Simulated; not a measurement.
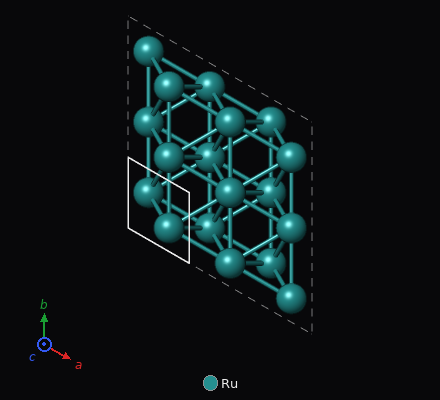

Ru (P6_3/mmc, No. 194): coordinates from a relaxation with DFT r2SCAN, scalar-relativistic, plane waves, PAW.

```
CELL_PARAMETERS angstrom
2.70246 0.00000 0.00000
-1.35123 2.34040 0.00000
0.00000 0.00000 4.26584
ATOMIC_POSITIONS crystal
Ru 0.33333 0.66667 0.25000
Ru 0.66667 0.33333 0.75000
```

What will a HAADF-like image along [001] show? Simulated incoherent Z contrast: every atom adds Z^1.7 spread by a probe of 1.10 Å full width; channelling and multiple scattering are left out. The probe carries 15 % of its weight in a tail 2.5 times as wide. The display is stretched by a gamma of 0.8; percentages refer to the linear signal. Shot noise was added.

The columns repeat on a hexagonal net with a repeat of 2.70 Å (plane group p6mm). All columns are alike (Ru). The shortest distance between visible columns is 1.56 Å in projection. Along the beam the structure repeats every 4.27 Å (by the cell; the image doesn't show it).

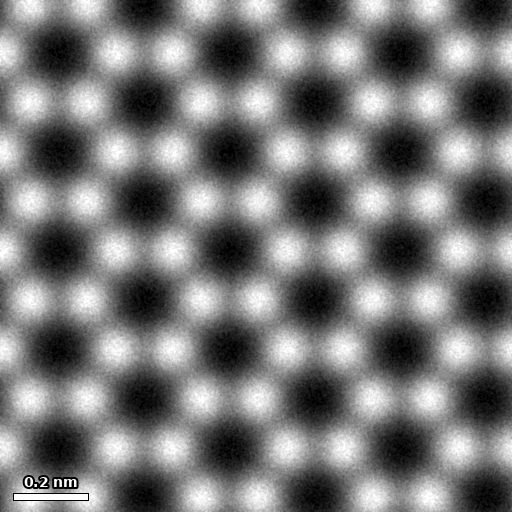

The simulated image.

Cost: the r2SCAN cell relaxation behind this (2 atoms in its input) took 24 s of wall time on one thread (processor not recorded). The program was a development build.
